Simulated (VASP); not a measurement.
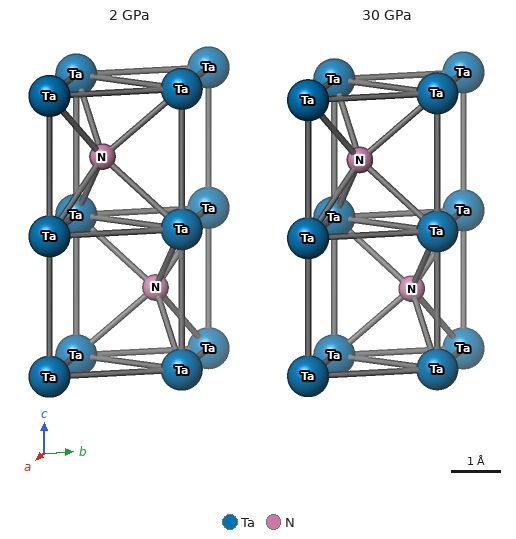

Crystalline TaN (set up in P6_3/mmc), relaxed (cell and atoms) at several target pressures. The picture shows the first and the last member. A ball-and-stick model of the cell of the calculation, seen slightly off an axis.

Computed with VASP 6.6.1: LDA, VASP PAW LDA potentials, recommended. Set-up: plane-wave cutoff 600 eV; k-point mesh 7 × 7 × 4; occupations fermi-dirac; smearing width 0.05 eV; no spin polarisation.

```tsv
pressure (GPa)	volume (Å³/atom)	a (Å)	c (Å)
2	10.382	2.868	5.830
5	10.302	2.860	5.818
10	10.177	2.847	5.799
20	?	?	?
30	9.739	2.802	5.730
```

### One row is withheld. What does the calculation give there?

A parabola through three neighbouring rows (5, 10, 30) gives, with Lagrange weights, (−0.8000)(10.302) + (1.5000)(10.177) + (0.3000)(9.739) = 9.946 Å³/atom. The calculation gives 9.947 Å³/atom (a = 2.823 Å, c = 5.763 Å). The estimate is 0.001 Å³/atom too low. From the first member to the last: Ta–Ta 2.868 → 2.802 Å, Ta–Ta 2.915 → 2.865 Å, N–Ta 2.206 → 2.161 Å.

The whole series:

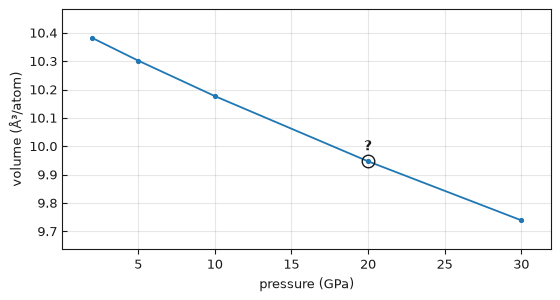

Timing: 5 timed runs behind this (LDA cell relaxation; inputs of 4 atoms) took 53 to 75 s of wall time each (median 66 s), on one MPI rank of Intel Xeon Platinum 8488C (Sapphire Rapids). Launch command: `mpirun -np 1 vasp_std > vasp.out`. The hosts were shared, so the times are rough.
